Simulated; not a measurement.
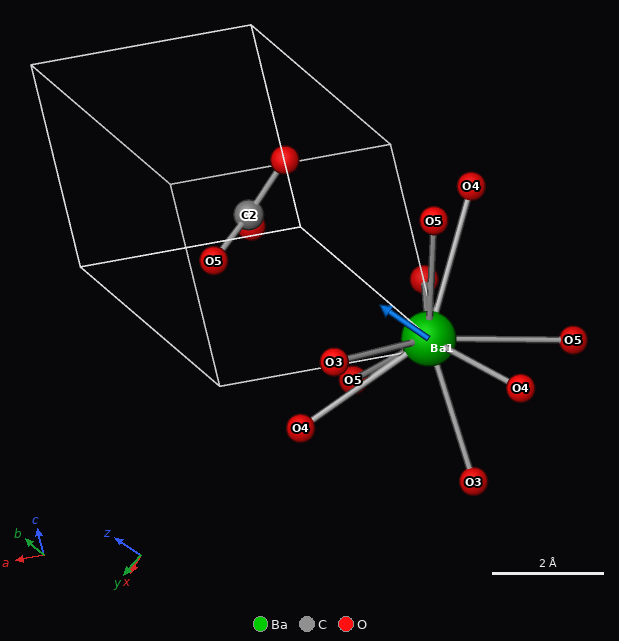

A scan of crystalline BaCO$_{3}$ (R3m): the whole Ba sublattice is shifted rigidly, along Cartesian [0 0 1], all else fixed. The picture shows the reference cell. The blue arrows give the direction of positive displacement. The picture is a ball-and-stick view of the cell of the calculation, seen from a free direction.

Theory: DFT PBE, scalar-relativistic, plane waves, PAW. Settings: plane-wave cutoff 420 eV; k-point mesh 6 × 6 × 6; occupations gaussian; smearing width 0.05 eV; no spin polarisation. Energies (free energies at the smearing named) are counted from the cell as listed in its source, which wasn't relaxed.

The input:
```yaml
crystal:
  lattice:
    - [2.6879433239, 1.5518848016, 2.9999319517]
    - [-2.6879433239, 1.5518848016, 2.9999319517]
    - [0.0, -3.1037696032, 2.9999319517]
  atoms:
    - { symbol: Ba, position: [0.02737796, 0.02737796, 0.02737796] }
    - { symbol: C, position: [0.46735411, 0.46735411, 0.46735411] }
    - { symbol: O, position: [0.18721907, 0.60302492, 0.60302492] }
    - { symbol: O, position: [0.60302492, 0.18721907, 0.60302492] }
    - { symbol: O, position: [0.60302492, 0.60302492, 0.18721907] }
basis:
  ecutwfc: 420
kpoints:
  mp_grid: { grid: [6, 6, 6] }
hamiltonian:
  xc: pbe
scf:
  occupations: { method: gaussian, width: 0.05 }
output:
  forces: true
  stress: true
  eigenvalues: true
```

What energies does the calculation give (the displacement: −0.500, −0.250, 0.000, 0.125, 0.375 Å)?

Answer.
| displacement (Å) | ΔE (meV/cell) |
| --- | --- |
| −0.500 | 541 |
| −0.250 | 101 |
| 0.000 | 0 |
| 0.125 | 30 |
| 0.375 | 179 |

Of the computed points the lowest is at the displacement 0.00 Å, 0 meV/cell. At the ends of the scan the energy is 541 meV/cell (−0.50 Å) and 179 meV/cell (0.375 Å). The distortion keeps the space group R3m.

As a plot:

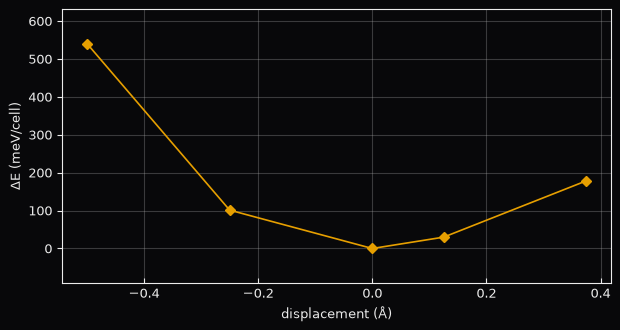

Run times: 5 of the runs behind this (PBE single point; inputs of 5 atoms) needed 4.6 s of wall time each, on one thread (processor not recorded). The program was a development build.
